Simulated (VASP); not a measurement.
## Optical-spectrum calculation of Al (part 3 of 3)

Al (Fm-3m, 4 atoms in the cell); Kohn-Sham DFT of a periodic cell, LDA, VASP PAW LDA potentials, recommended, no spin polarisation (VASP 6.6.1); cutoff 520 eV, 7×7×7 k-mesh, fermi-dirac of 0.1 eV. The structure derives from an entry of the Crystallography Open Database.

Geometry of the input (Å; fractional positions):
```
4.0496  0.0000  0.0000
0.0000  4.0496  0.0000
0.0000  0.0000  4.0496
Al 0.0000  0.0000  0.0000
Al 0.0000  0.5000  0.5000
Al 0.5000  0.0000  0.5000
Al 0.5000  0.5000  0.0000
```

## Parts of OUTCAR, continued
```
  frequency dependent IMAGINARY DIELECTRIC FUNCTION (independent particle, no local field effects) current-current
     E(ev)      X         Y         Z        XY        YZ        ZX
  --------------------------------------------------------------------------------------------------------------
     0.00000   297.21198   297.21198   297.21198     0.00000     0.00000     0.00000
     0.59331    21.34956    21.34956    21.34956    -0.00000    -0.00000     0.00000
     1.18662   104.85726   104.85726   104.85726    -0.00000     0.00000    -0.00000
     1.77993    17.73231    17.73231    17.73231     0.00000     0.00000    -0.00000
     2.37324     1.40734     1.40734     1.40734    -0.00000    -0.00000     0.00000
     2.96655     0.39739     0.39739     0.39739    -0.00000    -0.00000     0.00000
     3.55985     0.19280     0.19280     0.19280     0.00000    -0.00000     0.00000
     4.15316     0.22551     0.22551     0.22551     0.00000     0.00000    -0.00000
     4.74647     2.35625     2.35625     2.35625     0.00000     0.00000    -0.00000
     5.33978     1.50933     1.50933     1.50933    -0.00000    -0.00000    -0.00000
     5.93309     0.11359     0.11359     0.11359     0.00000     0.00000    -0.00000
     6.52640     0.06126     0.06126     0.06126    -0.00000    -0.00000     0.00000
     7.11971     0.03398     0.03398     0.03398     0.00000     0.00000     0.00000
     7.71302     0.00952     0.00952     0.00952     0.00000     0.00000     0.00000
     8.30633     0.03572     0.03572     0.03572     0.00000     0.00000    -0.00000
     8.89964     0.10072     0.10072     0.10072     0.00000     0.00000    -0.00000
     9.49294     0.24166     0.24166     0.24166    -0.00000    -0.00000     0.00000
    10.08625     0.11549     0.11549     0.11549     0.00000    -0.00000     0.00000
    10.67956     0.07899     0.07899     0.07899    -0.00000     0.00000    -0.00000
    11.27287     0.00932     0.00932     0.00932     0.00000     0.00000     0.00000
    11.86618     0.00931     0.00931     0.00931     0.00000    -0.00000     0.00000
    12.45949     0.00575     0.00575     0.00575    -0.00000    -0.00000     0.00000
    13.05280     0.01416     0.01416     0.01416    -0.00000    -0.00000     0.00000
    13.64611     0.02470     0.02470     0.02470    -0.00000    -0.00000     0.00000
    14.23942     0.08281     0.08281     0.08281     0.00000    -0.00000    -0.00000
    14.83273     0.04514     0.04514     0.04514     0.00000     0.00000     0.00000
    15.42604     0.02195     0.02195     0.02195    -0.00000    -0.00000    -0.00000
    16.01934     0.00740     0.00740     0.00740     0.00000     0.00000     0.00000
    16.61265     0.00599     0.00599     0.00599     0.00000    -0.00000     0.00000
    17.20596     0.00622     0.00622     0.00622     0.00000     0.00000    -0.00000
    17.79927     0.01317     0.01317     0.01317     0.00000     0.00000     0.00000
    18.39258     0.01708     0.01708     0.01708     0.00000     0.00000    -0.00000
    18.98589     0.04287     0.04287     0.04287    -0.00000    -0.00000    -0.00000
    19.57920     0.02155     0.02155     0.02155     0.00000     0.00000    -0.00000
    20.17251     0.01086     0.01086     0.01086    -0.00000    -0.00000     0.00000
    20.76582     0.00766     0.00766     0.00766     0.00000     0.00000    -0.00000
    21.35913     0.00534     0.00534     0.00534    -0.00000    -0.00000    -0.00000
    21.95244     0.01215     0.01215     0.01215    -0.00000    -0.00000    -0.00000
    22.54574     0.01807     0.01807     0.01807    -0.00000    -0.00000     0.00000
    23.13905     0.01810     0.01810     0.01810    -0.00000    -0.00000     0.00000
    23.73236     0.01717     0.01717     0.01717     0.00000    -0.00000    -0.00000
    24.32567     0.00988     0.00988     0.00988     0.00000     0.00000     0.00000
    24.91898     0.00867     0.00867     0.00867    -0.00000     0.00000     0.00000
    25.51229     0.00606     0.00606     0.00606     0.00000     0.00000     0.00000
    26.10560     0.00760     0.00760     0.00760    -0.00000     0.00000    -0.00000
    26.69891     0.00821     0.00821     0.00821     0.00000    -0.00000     0.00000
    27.29222     0.01027     0.01027     0.01027    -0.00000     0.00000     0.00000
    27.88553     0.00739     0.00739     0.00739    -0.00000    -0.00000     0.00000
    28.47883     0.00848     0.00848     0.00848     0.00000     0.00000     0.00000
    29.07214     0.00898     0.00898     0.00898    -0.00000    -0.00000     0.00000
    29.66545     0.00775     0.00775     0.00775     0.00000    -0.00000     0.00000
    30.25876     0.00915     0.00915     0.00915    -0.00000    -0.00000     0.00000
    30.85207     0.00675     0.00675     0.00675     0.00000    -0.00000     0.00000
    31.44538     0.00901     0.00901     0.00901    -0.00000    -0.00000     0.00000
    32.03869     0.00518     0.00518     0.00518    -0.00000    -0.00000    -0.00000
    32.63200     0.00593     0.00593     0.00593    -0.00000    -0.00000     0.00000
    33.22531     0.00351     0.00351     0.00351    -0.00000     0.00000     0.00000
    33.81862     0.00700     0.00700     0.00700    -0.00000    -0.00000     0.00000
    34.41193     0.01292     0.01292     0.01292     0.00000     0.00000     0.00000
    35.00523     0.00870     0.00870     0.00870    -0.00000    -0.00000     0.00000
    35.59854     0.01268     0.01268     0.01268     0.00000    -0.00000     0.00000
    36.19185     0.00538     0.00538     0.00538     0.00000    -0.00000     0.00000
    36.78516     0.00567     0.00567     0.00567    -0.00000    -0.00000    -0.00000
    37.37847     0.00517     0.00517     0.00517    -0.00000    -0.00000     0.00000
    37.97178     0.00861     0.00861     0.00861    -0.00000     0.00000    -0.00000
    38.56509     0.00441     0.00441     0.00441     0.00000     0.00000    -0.00000
    39.15840     0.00506     0.00506     0.00506    -0.00000     0.00000     0.00000
    39.75171     0.00273     0.00273     0.00273     0.00000    -0.00000     0.00000
    40.34502     0.00190     0.00190     0.00190    -0.00000    -0.00000     0.00000
    40.93832     0.00070     0.00070     0.00070     0.00000     0.00000    -0.00000
    41.53163     0.00177     0.00177     0.00177     0.00000     0.00000    -0.00000
    42.12494     0.00359     0.00359     0.00359     0.00000     0.00000    -0.00000
    42.71825     0.00097     0.00097     0.00097    -0.00000     0.00000     0.00000
    43.31156     0.00231     0.00231     0.00231    -0.00000    -0.00000     0.00000
    43.90487     0.00104     0.00104     0.00104     0.00000     0.00000    -0.00000
    44.49818     0.00099     0.00099     0.00099    -0.00000    -0.00000     0.00000
    45.09149     0.00060     0.00060     0.00060    -0.00000    -0.00000     0.00000
    45.68480     0.00010     0.00010     0.00010    -0.00000    -0.00000    -0.00000
    46.27811     0.00002     0.00002     0.00002    -0.00000    -0.00000     0.00000
    46.87142     0.00001     0.00001     0.00001    -0.00000    -0.00000     0.00000
    47.46472     0.00001     0.00001     0.00001    -0.00000    -0.00000    -0.00000
    48.05803     0.00001     0.00001     0.00001    -0.00000    -0.00000    -0.00000
    48.65134     0.00001     0.00001     0.00001    -0.00000    -0.00000    -0.00000
    49.24465     0.00001     0.00001     0.00001    -0.00000    -0.00000    -0.00000
    49.83796     0.00001     0.00001     0.00001    -0.00000    -0.00000    -0.00000
    50.43127     0.00001     0.00001     0.00001     0.00000    -0.00000    -0.00000
    51.02458     0.00000     0.00000     0.00000     0.00000    -0.00000    -0.00000
    51.61789     0.00000     0.00000     0.00000     0.00000    -0.00000    -0.00000
    52.21120     0.00000     0.00000     0.00000     0.00000    -0.00000    -0.00000
    52.80451     0.00000     0.00000     0.00000     0.00000    -0.00000    -0.00000
    53.39782     0.00000     0.00000     0.00000     0.00000    -0.00000    -0.00000
    53.99112     0.00000     0.00000     0.00000     0.00000    -0.00000    -0.00000
    54.58443     0.00000     0.00000     0.00000     0.00000    -0.00000    -0.00000
    55.17774     0.00000     0.00000     0.00000     0.00000    -0.00000    -0.00000
    55.77105     0.00000     0.00000     0.00000     0.00000    -0.00000    -0.00000
    56.36436     0.00000     0.00000     0.00000     0.00000    -0.00000    -0.00000
    56.95767     0.00000     0.00000     0.00000     0.00000    -0.00000    -0.00000
    57.55098     0.00000     0.00000     0.00000     0.00000    -0.00000    -0.00000
    58.14429     0.00000     0.00000     0.00000     0.00000    -0.00000    -0.00000
    58.73760     0.00000     0.00000     0.00000     0.00000    -0.00000    -0.00000

  frequency dependent      REAL DIELECTRIC FUNCTION (independent particle, no local field effects) current-current
     E(ev)        X           Y           Z          XY          YZ          ZX
  --------------------------------------------------------------------------------------------------------------
     0.00000    30.38869    30.38869    30.38869    -0.00000     0.00000     0.00000
     0.59331    46.17052    46.17052    46.17052     0.00000     0.00000    -0.00000
     1.18662    73.11609    73.11609    73.11609    -0.00000    -0.00000     0.00000
     1.77993   -56.96604   -56.96604   -56.96604     0.00000    -0.00000    -0.00000
     2.37324   -18.67691   -18.67691   -18.67691     0.00000     0.00000    -0.00000
     2.96655    -9.28843    -9.28843    -9.28843     0.00000     0.00000    -0.00000
     3.55985    -4.92354    -4.92354    -4.92354     0.00000     0.00000    -0.00000
     4.15316    -2.45200    -2.45200    -2.45200     0.00000     0.00000    -0.00000
     4.74647     0.64984     0.64984     0.64984     0.00000     0.00000    -0.00000
     5.33978    -4.68048    -4.68048    -4.68048     0.00000    -0.00000    -0.00000
     5.93309    -2.14458    -2.14458    -2.14458     0.00000    -0.00000    -0.00000
     6.52640    -1.36948    -1.36948    -1.36948     0.00000     0.00000    -0.00000
     7.11971    -0.87887    -0.87887    -0.87887    -0.00000    -0.00000    -0.00000
     7.71302    -0.50474    -0.50474    -0.50474     0.00000     0.00000    -0.00000
     8.30633    -0.20628    -0.20628    -0.20628     0.00000     0.00000    -0.00000
     8.89964    -0.04530    -0.04530    -0.04530     0.00000    -0.00000    -0.00000
     9.49294     0.21424     0.21424     0.21424    -0.00000    -0.00000    -0.00000
    10.08625    -0.05205    -0.05205    -0.05205    -0.00000     0.00000    -0.00000
    10.67956     0.13943     0.13943     0.13943     0.00000    -0.00000     0.00000
    11.27287     0.25692     0.25692     0.25692    -0.00000    -0.00000    -0.00000
    11.86618     0.35534     0.35534     0.35534    -0.00000    -0.00000    -0.00000
    12.45949     0.43304     0.43304     0.43304    -0.00000    -0.00000    -0.00000
    13.05280     0.50859     0.50859     0.50859    -0.00000    -0.00000    -0.00000
    13.64611     0.54507     0.54507     0.54507    -0.00000    -0.00000    -0.00000
    14.23942     0.62423     0.62423     0.62423    -0.00000    -0.00000     0.00000
    14.83273     0.53816     0.53816     0.53816     0.00000     0.00000    -0.00000
    15.42604     0.61002     0.61002     0.61002    -0.00000     0.00000    -0.00000
    16.01934     0.64364     0.64364     0.64364    -0.00000    -0.00000    -0.00000
    16.61265     0.67664     0.67664     0.67664     0.00000     0.00000    -0.00000
    17.20596     0.70614     0.70614     0.70614     0.00000     0.00000    -0.00000
    17.79927     0.73430     0.73430     0.73430     0.00000     0.00000    -0.00000
    18.39258     0.75207     0.75207     0.75207    -0.00000    -0.00000    -0.00000
    18.98589     0.75966     0.75966     0.75966     0.00000     0.00000    -0.00000
    19.57920     0.75099     0.75099     0.75099    -0.00000    -0.00000    -0.00000
    20.17251     0.77712     0.77712     0.77712     0.00000    -0.00000    -0.00000
    20.76582     0.79161     0.79161     0.79161    -0.00000    -0.00000    -0.00000
    21.35913     0.80686     0.80686     0.80686    -0.00000    -0.00000    -0.00000
    21.95244     0.82214     0.82214     0.82214    -0.00000    -0.00000    -0.00000
    22.54574     0.82852     0.82852     0.82852     0.00000     0.00000    -0.00000
    23.13905     0.83797     0.83797     0.83797     0.00000    -0.00000    -0.00000
    23.73236     0.83524     0.83524     0.83524    -0.00000    -0.00000    -0.00000
    24.32567     0.84638     0.84638     0.84638    -0.00000     0.00000    -0.00000
    24.91898     0.85080     0.85080     0.85080    -0.00000     0.00000    -0.00000
    25.51229     0.86357     0.86357     0.86357     0.00000    -0.00000    -0.00000
    26.10560     0.87014     0.87014     0.87014    -0.00000    -0.00000    -0.00000
    26.69891     0.87822     0.87822     0.87822     0.00000     0.00000    -0.00000
    27.29222     0.87707     0.87707     0.87707    -0.00000    -0.00000    -0.00000
    27.88553     0.88603     0.88603     0.88603    -0.00000    -0.00000    -0.00000
    28.47883     0.88963     0.88963     0.88963    -0.00000    -0.00000    -0.00000
    29.07214     0.89453     0.89453     0.89453    -0.00000    -0.00000    -0.00000
    29.66545     0.89807     0.89807     0.89807     0.00000    -0.00000    -0.00000
    30.25876     0.90428     0.90428     0.90428    -0.00000     0.00000    -0.00000
    30.85207     0.90372     0.90372     0.90372    -0.00000    -0.00000    -0.00000
    31.44538     0.90616     0.90616     0.90616    -0.00000    -0.00000    -0.00000
    32.03869     0.91080     0.91080     0.91080     0.00000     0.00000    -0.00000
    32.63200     0.91581     0.91581     0.91581     0.00000    -0.00000    -0.00000
    33.22531     0.91843     0.91843     0.91843     0.00000    -0.00000    -0.00000
    33.81862     0.92696     0.92696     0.92696    -0.00000    -0.00000    -0.00000
    34.41193     0.92463     0.92463     0.92463     0.00000    -0.00000    -0.00000
    35.00523     0.92092     0.92092     0.92092     0.00000     0.00000     0.00000
    35.59854     0.92887     0.92887     0.92887     0.00000     0.00000     0.00000
    36.19185     0.92252     0.92252     0.92252    -0.00000    -0.00000    -0.00000
    36.78516     0.92857     0.92857     0.92857    -0.00000    -0.00000    -0.00000
    37.37847     0.93228     0.93228     0.93228    -0.00000    -0.00000    -0.00000
    37.97178     0.93250     0.93250     0.93250     0.00000    -0.00000    -0.00000
    38.56509     0.93240     0.93240     0.93240    -0.00000    -0.00000    -0.00000
    39.15840     0.93481     0.93481     0.93481    -0.00000    -0.00000     0.00000
    39.75171     0.93694     0.93694     0.93694    -0.00000    -0.00000    -0.00000
    40.34502     0.93876     0.93876     0.93876     0.00000     0.00000    -0.00000
    40.93832     0.94184     0.94184     0.94184    -0.00000     0.00000    -0.00000
    41.53163     0.94491     0.94491     0.94491    -0.00000    -0.00000    -0.00000
    42.12494     0.94442     0.94442     0.94442    -0.00000    -0.00000    -0.00000
    42.71825     0.94659     0.94659     0.94659    -0.00000    -0.00000    -0.00000
    43.31156     0.94778     0.94778     0.94778     0.00000     0.00000    -0.00000
    43.90487     0.94868     0.94868     0.94868     0.00000    -0.00000    -0.00000
    44.49818     0.95054     0.95054     0.95054     0.00000     0.00000    -0.00000
    45.09149     0.95191     0.95191     0.95191    -0.00000    -0.00000    -0.00000
    45.68480     0.95346     0.95346     0.95346     0.00000     0.00000    -0.00000
    46.27811     0.95497     0.95497     0.95497     0.00000    -0.00000    -0.00000
    46.87142     0.95631     0.95631     0.95631    -0.00000    -0.00000    -0.00000
    47.46472     0.95755     0.95755     0.95755    -0.00000    -0.00000    -0.00000
    48.05803     0.95871     0.95871     0.95871    -0.00000    -0.00000    -0.00000
    48.65134     0.95981     0.95981     0.95981    -0.00000    -0.00000    -0.00000
    49.24465     0.96086     0.96086     0.96086    -0.00000    -0.00000    -0.00000
    49.83796     0.96186     0.96186     0.96186    -0.00000    -0.00000    -0.00000
    50.43127     0.96281     0.96281     0.96281    -0.00000    -0.00000    -0.00000
    51.02458     0.96373     0.96373     0.96373    -0.00000    -0.00000    -0.00000
    51.61789     0.96461     0.96461     0.96461    -0.00000    -0.00000    -0.00000
    52.21120     0.96545     0.96545     0.96545    -0.00000    -0.00000    -0.00000
    52.80451     0.96626     0.96626     0.96626    -0.00000    -0.00000    -0.00000
    53.39782     0.96704     0.96704     0.96704    -0.00000    -0.00000    -0.00000
    53.99112     0.96780     0.96780     0.96780    -0.00000    -0.00000    -0.00000
    54.58443     0.96852     0.96852     0.96852    -0.00000    -0.00000    -0.00000
    55.17774     0.96922     0.96922     0.96922    -0.00000    -0.00000    -0.00000
    55.77105     0.96990     0.96990     0.96990    -0.00000    -0.00000    -0.00000
    56.36436     0.97055     0.97055     0.97055    -0.00000    -0.00000    -0.00000
    56.95767     0.97118     0.97118     0.97118    -0.00000    -0.00000    -0.00000
    57.55098     0.97179     0.97179     0.97179    -0.00000    -0.00000    -0.00000
    58.14429     0.97238     0.97238     0.97238    -0.00000    -0.00000    -0.00000
    58.73760     0.97296     0.97296     0.97296    -0.00000    -0.00000    -0.00000
```

## CONTCAR
```
Al
   1.00000000000000
     4.0496100000000004    0.0000000000000000    0.0000000000000000
     0.0000000000000000    4.0496100000000004    0.0000000000000000
     0.0000000000000000    0.0000000000000000    4.0496100000000004
  Al
     4
Direct
     0.0000000000000000    0.0000000000000000    0.0000000000000000
     0.0000000000000000    0.5000000000000000    0.5000000000000000
     0.5000000000000000    0.0000000000000000    0.5000000000000000
     0.5000000000000000    0.5000000000000000    0.0000000000000000

  0.00000000E+00  0.00000000E+00  0.00000000E+00
  0.00000000E+00  0.00000000E+00  0.00000000E+00
  0.00000000E+00  0.00000000E+00  0.00000000E+00
  0.00000000E+00  0.00000000E+00  0.00000000E+00
```

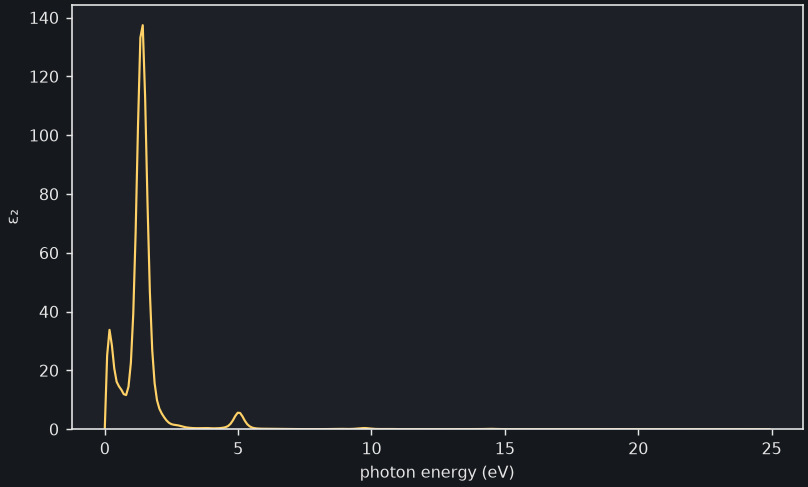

**Figure 1.** Imaginary part of the dielectric function (first component that the program prints). The highest peak, 137.4, lies at 1.42 eV.

## Key numbers

```csv
quantity,value
outcome,converged
space group (tolerance 0.01 Å),Fm-3m (225)
electrons treated,12
free energy,−16.7561 eV
Fermi energy of the self-consistent step,7.707 eV
gap on the k-point mesh,none (metallic)
pressure,−3.54 GPa
largest force (length of the vector),under 0.001 eV/Å
```

Hardware: one MPI rank of Intel Xeon Platinum 8559C (Emerald Rapids).
